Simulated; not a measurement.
# Single-point calculation of SnO

System: SnO (C2/m, 4 atoms in the cell).
Method: DFT PBE, scalar-relativistic, plane waves, PAW, no spin polarisation.

The structure derives from an entry of the Crystallography Open Database. It belongs to a series of runs on one base structure; here: mode 4 (104.6 1/cm) frozen in, largest displacement -0.200 A. Figures and captions count atoms from 1; the log counts them from 0 in places.

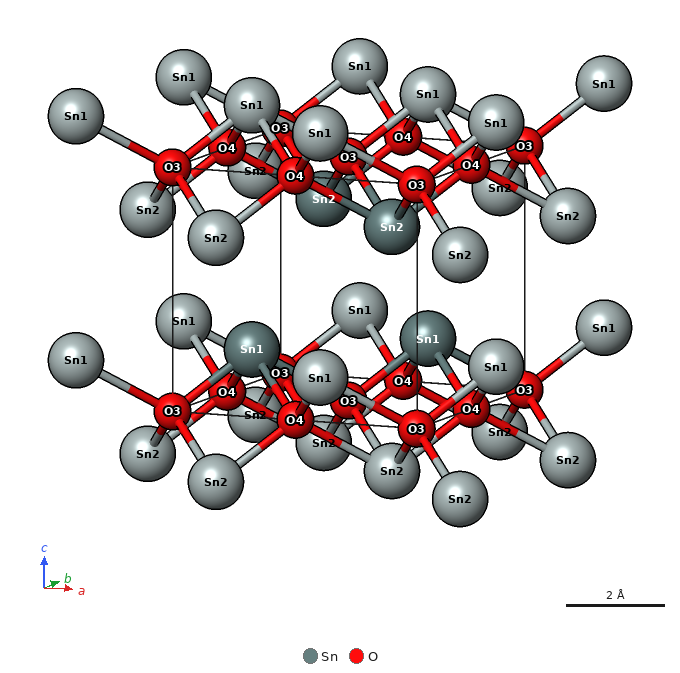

Figure 1. The input geometry (ball-and-stick view of the cell 2 times as large as that of the calculation, set on its symmetry axes, seen slightly off an axis; neighbours outside the cell are drawn fainter; atoms are numbered from 1 in the order of the input). An atom can appear more than once, as a periodic image. Near neighbours in the periodic cell (some may lie outside the picture): Sn has 4 O at 2.15 to 2.37 Å; O has 4 Sn at 2.15 to 2.37 Å.

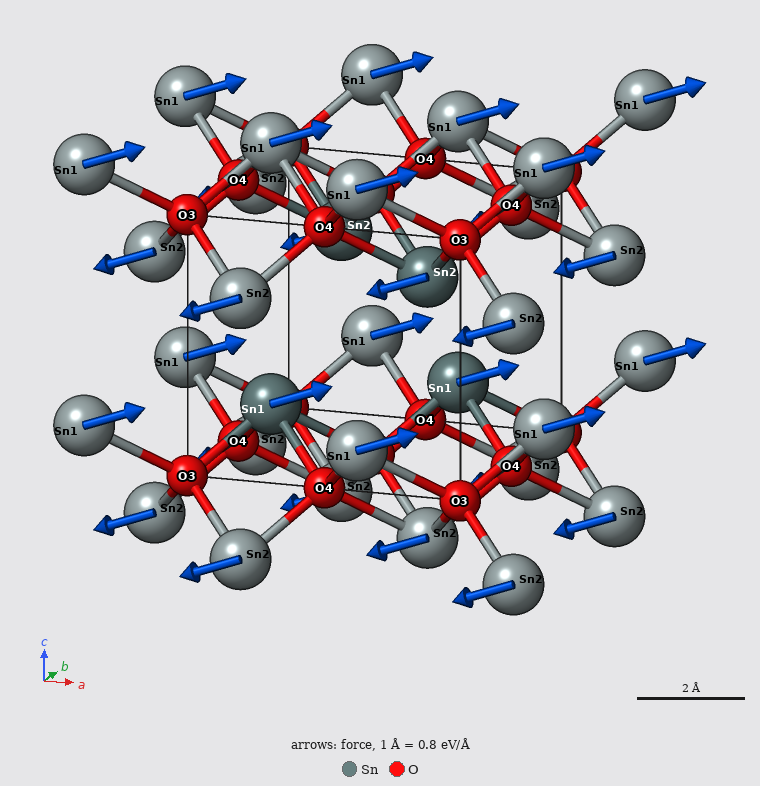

Figure 2. Forces on the atoms as blue arrows (ball-and-stick view of the cell 2 times as large as that of the calculation, set on its symmetry axes, seen slightly off an axis; neighbours outside the cell are drawn fainter; atoms are numbered from 1 in the order of the input); the smallest are left out. The largest act on Sn1, Sn2 (1.05 eV/Å). The geometry is not a stationary point of this energy.

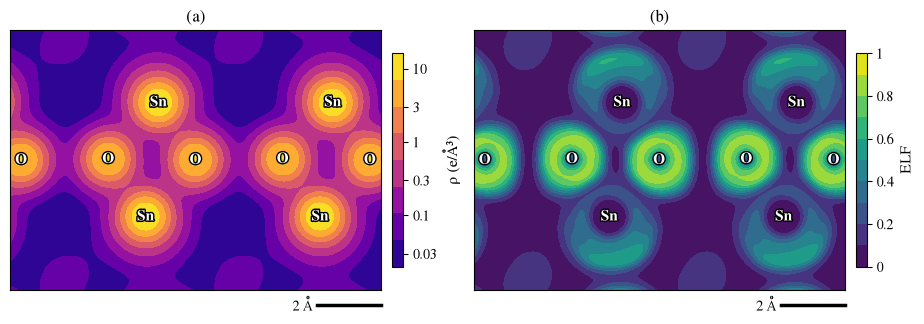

Figure 3. (a) valence electron density; (b) electron localisation function on the (011) plane of the conventional cell. Sn–O (2.15 Å): the density is about 0.55 e/Å³ at the midpoint; the ELF is about 0.25 at the midpoint. Sn–O (2.37 Å): the density is about 0.35 e/Å³ at the midpoint; the ELF peaks at about 0.85 in the valence shell of O, 0.6 Å from its nucleus, and drops to about 0.15 between the two atoms. Away from the nuclei the density in this plane falls to 0.02 e/Å³ at its lowest. The plotted fields are those of the smooth pseudo-waves, so they aren't physical inside the PAW spheres.

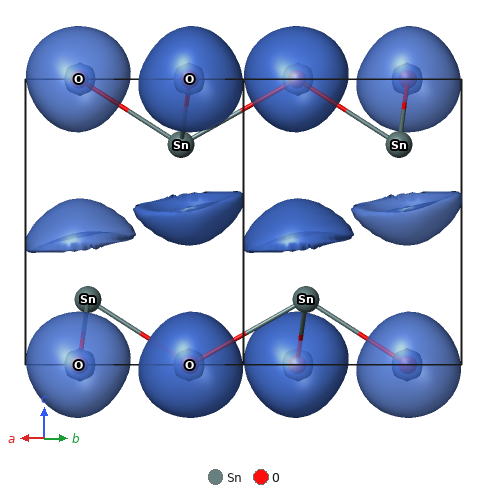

Figure 4. Isosurface of the electron localisation function at 0.6 (blue), seen along [110]. Core shells and regions of very low density are left out. Sticks mark near contacts. The outline is the cell set on symmetry axes. Along the contacts the grid gives the following. Sn–O (2.15 Å): the ELF is about 0.25 at the midpoint. Sn–O (2.37 Å): the ELF peaks at about 0.85 in the valence shell of O, 0.6 Å from its nucleus, and drops to about 0.15 between the two atoms.

The input and output of the run follow.

## The input
```yaml
crystal:
  lattice:
    - [3.8681707514, 0.0, 0.0]
    - [0.0, 3.8681707514, 0.0]
    - [0.0, 0.0, 5.0672768981]
  atoms:
    - { symbol: Sn, position: [-0.0365602672, 0.4634397328, 0.2287361932] }
    - { symbol: Sn, position: [0.5365602672, 0.0365602672, 0.7712638068] }
    - { symbol: O, position: [0.0038296025, -0.0038296025, 0.0] }
    - { symbol: O, position: [0.4961703975, 0.5038296025, 0.0] }
basis:
  ecutwfc: 420
kpoints:
  mp_grid: { grid: [10, 10, 8] }
hamiltonian:
  xc: pbe
scf:
  occupations: { method: gaussian, width: 0.05 }
output:
  forces: true
  stress: true
  eigenvalues: true
  write_density: true
  write_potential: true
  elf: true
  volumetric_format: npy
```

Launch command:
```bash
dft run input.yaml --threads 2 --pin off --max-ram 5120MiB --backend cpu --events-out ev --progress --plain --runs-dir out
```

## What the program printed
```
Engine: dft, x86_64-unknown-linux-gnu
Pseudopotentials: kind: paw
Pseudopotential: Sn, paw, valence charge 14, recommended cutoff 420 eV (normal), Sn.paw
Pseudopotential: O, paw, valence charge 6, recommended cutoff 420 eV (normal), O.paw
Functional definition: PBE
  parameter kappa = 0.804
  parameter beta = 0.06672455060314922
  exchange = pbe_x(kappa = kappa, mu = beta*pi^2/3)
  correlation = pbe_c(beta = beta)
Crystal: 4 atoms, lattice volume = 75.820 Å³
Basis set: ecut = 420 eV, 1513 PW (Γ), exchange–correlation on 54×54×72 points (8 copies of the dense FFT grid, shifted against one another)
Bands: 24, of which v1, the nominal top of the filled ones, is band 20 counted from 1 (19 counted from 0)
Symmetry: 4 space group operations
Space group: C2/m (ITA 12), of the structure as read, at distance tolerance 4.2e-5 Å
k-points: 227 of 800
Non-local potential: Sn, projectors of the file, l = 0: 2, l = 1: 2, l = 2: 2, l = 3: 2
Non-local potential: O, projectors of the file, l = 0: 2, l = 1: 2, l = 2: 1
PAW form: soft (Blöchl's): semilocal exchange-correlation on the pseudo side does not see the compensation charge
PAW one-centre angular grid: Sn, 590 points (default); XC on 64 Gauss nodes
PAW one-centre angular grid: O, 110 points (default); XC on 64 Gauss nodes
Initial density: superposition of atomic densities (neutral atoms: chi_scale 0, normalization atom), corrected by the library's trained network
Initial wavefunctions: pseudopotential atomic-orbital guess
Functional: x = pbe(κ = 0.804, μ = 0.2195149727645171), c = pbe(β = 0.06672455060314922)
SCF iter   1: F=—  HF=-13183.210551 eV  |F-HF|=—  |Δ(HF+E_count)|=         —  Δρ=2.06e-3  dr2=2.57e-3  ethr=1.77e-3  ⟨swp⟩=6.1  Hψ=25097  notcnv=0
preconditioner: auto → Resta (q_TF=auto, 2.452 Å⁻¹)  ε∞=3.3  [insulator: Δε(μ)=0.561 eV  Ē_g=17.882 eV  σ=0.050 eV  W_gap=1.00  n_scr=18 (ndim 8)  ℏωp=27.0 eV  f_vac=0.037  D(μ)=0.00/eV (n_scr^D=0)  ε∞_Penn≈3.3]
SCF iter   2: F=—  HF=-13183.210461 eV  |F-HF|=—  |Δ(HF+E_count)|=   9.04e-5  Δρ=1.12e-3  dr2=6.62e-4  ethr=6.44e-6  ⟨swp⟩=2.1  Hψ=10645  notcnv=0
SCF iter   3: F=—  HF=-13183.210904 eV  |F-HF|=—  |Δ(HF+E_count)|=   4.43e-4  Δρ=4.19e-4  dr2=1.22e-4  ethr=1.66e-6  ⟨swp⟩=2.4  Hψ=8482  notcnv=0
SCF iter   4: F=—  HF=-13183.210931 eV  |F-HF|=—  |Δ(HF+E_count)|=   2.69e-5  Δρ=1.56e-4  dr2=1.95e-5  ethr=3.05e-7  ⟨swp⟩=2.0  Hψ=7473  notcnv=0
SCF iter   5: F=—  HF=-13183.210894 eV  |F-HF|=—  |Δ(HF+E_count)|=   3.74e-5  Δρ=4.79e-5  dr2=1.67e-6  ethr=4.88e-8  ⟨swp⟩=2.6  Hψ=8891  notcnv=0
SCF iter   6: F=—  HF=-13183.210896 eV  |F-HF|=—  |Δ(HF+E_count)|=   1.80e-6  Δρ=1.53e-5  dr2=1.80e-7  ethr=4.17e-9  ⟨swp⟩=2.1  Hψ=7414  notcnv=0
SCF iter   7: F=-13183.210896 eV  HF=-13183.210896 eV  |F-HF|=1.08e-8  |Δ(HF+E_count)|=   2.81e-7  Δρ=3.51e-6  dr2=8.73e-9  ethr=2.50e-10  ⟨swp⟩=10.5  Hψ=39732  notcnv=0
SCF 1 converged in 7 iterations: F = -13183.210896 eV  dr2 = 8.73e-9
  greatest PAW one-centre occupation: 0.993 electrons in one spin orbital (limit 2), on the Sn atom at site 1 (counted from 0), in its partial waves of l = 2
SCF converged after 7 iterations
Free energy (F): -13183.210896 eV
Harris-Foulkes:  -13183.210896 eV  (|F-HF|=1.08e-8)
Internal energy: -13183.210896 eV  (E = F + TS)
E sigma→0 (E₀):  -13183.210896 eV
Fermi energy:    8.998941 eV
--- Per-component energies (eV) ---
  E_band       = -223.929624
  E_kinetic    = 722.627542
  E_local      = -2918.620454  (includes V_loc(G=0)·N_el)
  E_nonlocal   = 31.924481
  E_hartree    = 1550.584401
  E_xc         = -912.614059
  E_vxc        = -380.051693  (∫ρ·V_xc dr)
  E_paw        = -8588.330904  (= ΣΔE_a)
  E_vpaw       = -780.985091  (= ΣTr[D̂ρ^β])
  E_aug_tail   = 0.004798  (compensation charges beyond the density's cutoff)
  E_ewald      = -3068.786700
  E_smearing   = -0.000000  (= −TS)
  E_closure    = -0.000000  (closes the sum)
  Σ components = -13183.210896   (vs F -13183.210896, Δ=0.00e0)
--- Forces (eV/Å), atoms counted from 1 ---
  atom   1  Sn     0.70046962     0.70046962     0.36169967
  atom   2  Sn    -0.70046962    -0.70046962    -0.36169967
  atom   3  O      0.01728782    -0.01728782    -0.00000000
  atom   4  O     -0.01728782     0.01728782     0.00000000
  max |Σ_I F_I| component: 0.00e0 eV/Å
--- Stress (GPa, compression-positive) ---
        1.580652       0.430215       2.906984
        0.430215       1.580652       2.906984
        2.906984       2.906984       1.882609
  P = ⅓ Tr σ = 1.6813 GPa (16.813 kbar)
--- Band table (eV; the first three rows and the last of 227) ---
  k-point 0: bands = ["-13.0750", "-12.7346", "-12.6738", "-12.6345", "-12.6239", "-12.6158", "-12.6124", "-12.5695", "-12.5548", "-12.5078", "-10.9739", "-8.5739", "1.3549", "2.3054", "2.9605", "3.0519", "5.5272", "5.8340", "5.9149", "8.7217", "10.5997", "12.6810", "13.6579", "13.7600"]
  k-point 1: bands = ["-13.0746", "-12.7313", "-12.6754", "-12.6324", "-12.6244", "-12.6169", "-12.6118", "-12.5704", "-12.5564", "-12.5088", "-10.9702", "-8.5741", "1.0130", "2.6089", "2.9709", "3.2400", "5.5194", "5.8326", "5.9132", "8.5564", "10.4745", "12.7796", "13.2312", "13.3233"]
  k-point 2: bands = ["-13.0736", "-12.7223", "-12.6793", "-12.6287", "-12.6266", "-12.6190", "-12.6089", "-12.5732", "-12.5605", "-12.5113", "-10.9612", "-8.5746", "0.5491", "2.8006", "2.9963", "3.9436", "5.5012", "5.8286", "5.9081", "8.0357", "10.3426", "12.6264", "12.6676", "13.0061"]
  k-point 226: bands = ["-13.0096", "-12.9832", "-12.6541", "-12.6342", "-12.6167", "-12.6093", "-12.5912", "-12.5693", "-12.5432", "-12.5105", "-9.4736", "-9.3639", "0.2055", "0.2665", "3.5362", "3.6119", "6.3573", "6.4097", "6.4552", "6.5025", "11.3600", "11.3624", "12.3388", "12.5515"]
```

## Summary

| quantity | value |
| --- | --- |
| outcome | converged |
| space group (tolerance 0.01 Å) | C2/m (12) |
| electrons treated | 40 |
| free energy | −13183.2109 eV |
| Fermi energy | 8.999 eV |
| gap on the k-point mesh | 0.55 eV |
| pressure | 1.68 GPa |
| largest force (length of the vector) | 1.055 eV/Å |
| hardware | 2 threads of Intel Xeon @ 2.50GHz (Skylake/Cascade Lake), 189 GiB of memory available, shared host |
| wall time | 30 s (CPU time 58 s) |
| peak memory | 0.59 GiB |
